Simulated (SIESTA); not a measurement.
**Ti3Si: 7 runs along one coordinate**

System: Ti3Si (Fm-3m, 4 atoms in the cell).
Method: Kohn-Sham DFT of a periodic cell, PBEsol, PseudoDojo 0.4 standard, converted to PSML, no spin polarisation (SIESTA 5.4.2).

The 7 runs differ only in the geometry, by an even scaling of the cell at fixed fractional positions. The structure derives from a Materials Project entry.

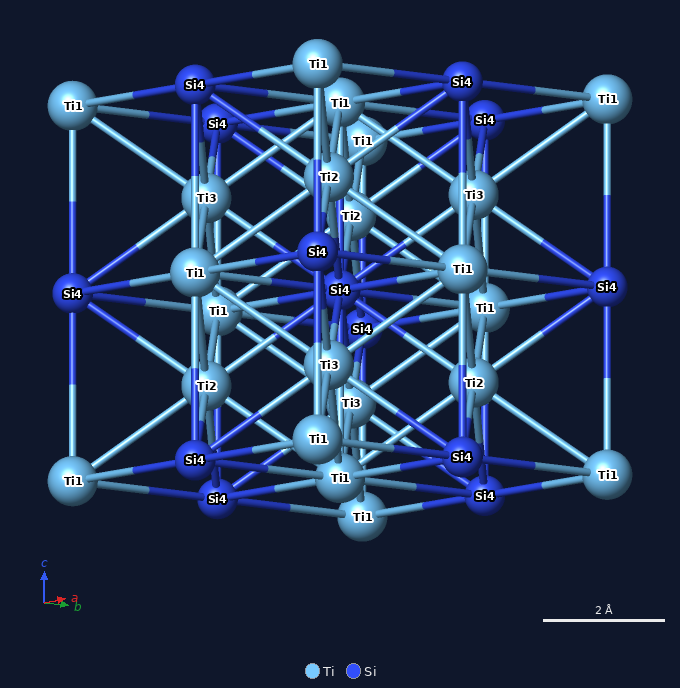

Figure 1. The structure of run 4 (ball-and-stick view of the cell 4 times as large as that of the calculation, set on its symmetry axes, seen at an oblique angle; atoms are numbered from 1 in the order of the input). An atom can appear more than once, as a periodic image.

## Input of run 4
```
SystemName                      Ti3Si
SystemLabel                     Ti3Si
NumberOfSpecies                 2
NumberOfAtoms                   4
%block ChemicalSpeciesLabel
  1  22 Ti
  2  14 Si
%endblock ChemicalSpeciesLabel

LatticeConstant                 1.0 Ang
%block LatticeVectors
     0.0000000000     3.1443560000     3.1443560000
     3.1443560000     0.0000000000     3.1443560000
     3.1443560000     3.1443560000     0.0000000000
%endblock LatticeVectors
AtomicCoordinatesFormat         Fractional
%block AtomicCoordinatesAndAtomicSpecies
     0.0000000000     0.0000000000     0.0000000000  1  Ti
     0.2500000000     0.2500000000     0.2500000000  1  Ti
     0.7500000000     0.7500000000     0.7500000000  1  Ti
     0.5000000000     0.5000000000     0.5000000000  2  Si
%endblock AtomicCoordinatesAndAtomicSpecies

%block kgrid.MonkhorstPack
    7   0   0  0.0
    0   7   0  0.0
    0   0   7  0.0
%endblock kgrid.MonkhorstPack
XC.Functional                   GGA
XC.Authors                      PBEsol
PAO.BasisSize                   DZP
PAO.EnergyShift                 0.003 Ry
Mesh.Cutoff                     800 Ry
OccupationFunction              FD
ElectronicTemperature           0.05 eV
MaxSCFIterations                120
SCF.MustConverge                false
SCF.Mixer.Method                Pulay
SCF.Mixer.Weight                0.25
SCF.Mixer.History               8
SCF.DM.Tolerance                5.0e-05
SCF.H.Tolerance                 1.0e-03 eV
WriteForces                     true
Charge.Mulliken                 end
Charge.Hirshfeld                end
Charge.Voronoi                  end
SaveRho                         true
SaveElectrostaticPotential      true
%block PAO.Basis
  Ti 5
  n=3 0 2
    3.151 0.000
  n=4 0 2
    8.703 0.000
  n=3 1 2
    3.568 0.000
  n=4 1 1
    8.703
  n=3 2 2
    6.267 0.000
%endblock PAO.Basis
```

Command:
```bash
siesta Ti3Si.fdf > Ti3Si.out 2>&1
```

Run 3 has the same physical settings and fractional positions; its lattice vectors (Å) are:
```
   0.000000    3.123252    3.123252
   3.123252    0.000000    3.123252
   3.123252    3.123252    0.000000
```

## Results, with one run withheld

```tsv
run	volume per atom (Å³)	free energy per atom, from the lowest run given (meV)	pressure (GPa)
1	14.611	5.57	4.54
2	14.922	0.00	1.29
3	15.233	?	?
4	15.544	5.79	−4.14
5	15.855	16.22	−6.53
6	16.166	31.01	−8.70
7	16.477	49.86	−10.66
```

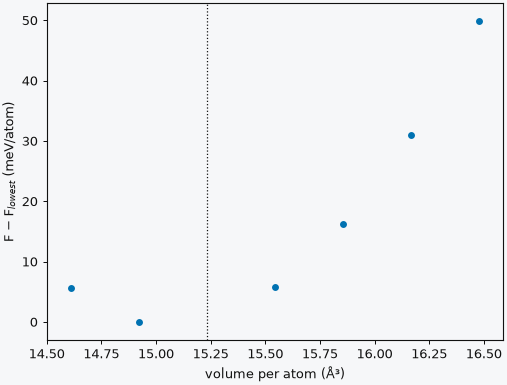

Figure 2. Free energy per atom of the runs given; the dotted line marks run 3.

Fit the runs given and predict run 3.

A cubic polynomial in V^(−2/3) (the Birch–Murnaghan form), fitted to the 6 runs given, misses them by at most 0.02 meV per atom. With x = V^(−2/3) − 0.16036 Å⁻², it reads F = 6.5592 − 3978.4 x + 5.5716e+05 x² − 8.4762e+05 x³ (meV per atom). At run 3 it gives 0.24 meV per atom, and the run itself gives 0.27. The slope of the fit gives a pressure −dF/dV of −1.54 GPa there, and the run prints −1.47 GPa. The two needn't agree exactly: the fit is approximate, and the printed stress carries an error of its own. The fit has its minimum at 15.062 Å³ per atom, where V d²F/dV² gives 139 GPa: the bulk modulus at this level, since symmetry fixes the shape and the positions.

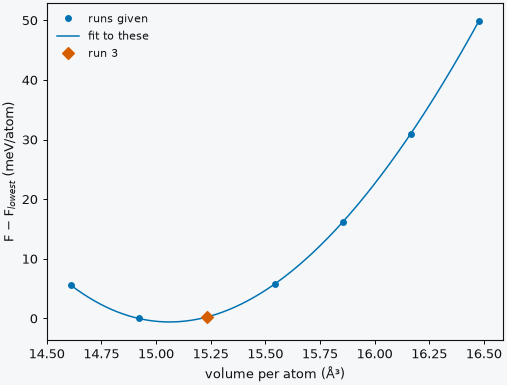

Figure 3. The fit and the withheld run.

## Some lines of the output (run 3)
```
[...]
outcell: Cell volume (Ang**3)        :     60.9328
stepf: Fermi-Dirac step function
siesta: Etot    =     -4955.178317
siesta: FreeEng =     -4955.237946
        iscf     Eharris(eV)        E_KS(eV)     FreeEng(eV)     dDmax    Ef(eV) dHmax(eV)
siesta: E_KS(eV) =            -4956.7987
siesta: E_KS - E_eggbox =     -4956.7987
siesta: Etot    =     -4956.798724
siesta: FreeEng =     -4956.866675
siesta:         Fermi =      -7.388215
siesta: Cell volume =         60.932809 Ang**3
    Orbital volume contribution        =           5.649157 eV
```

Notes: Points of doubt noted for this run: mulliken charges of long orbitals. With a small basis of atomic orbitals these values can differ much from converged plane-wave results.

Timing: 7 timed runs behind this (PBEsol single point; inputs of 4 atoms) needed 2.1 to 2.4 min of wall time each (median 2.3 min), on one thread of Arm Neoverse V2. The hosts were shared, so the times are rough.
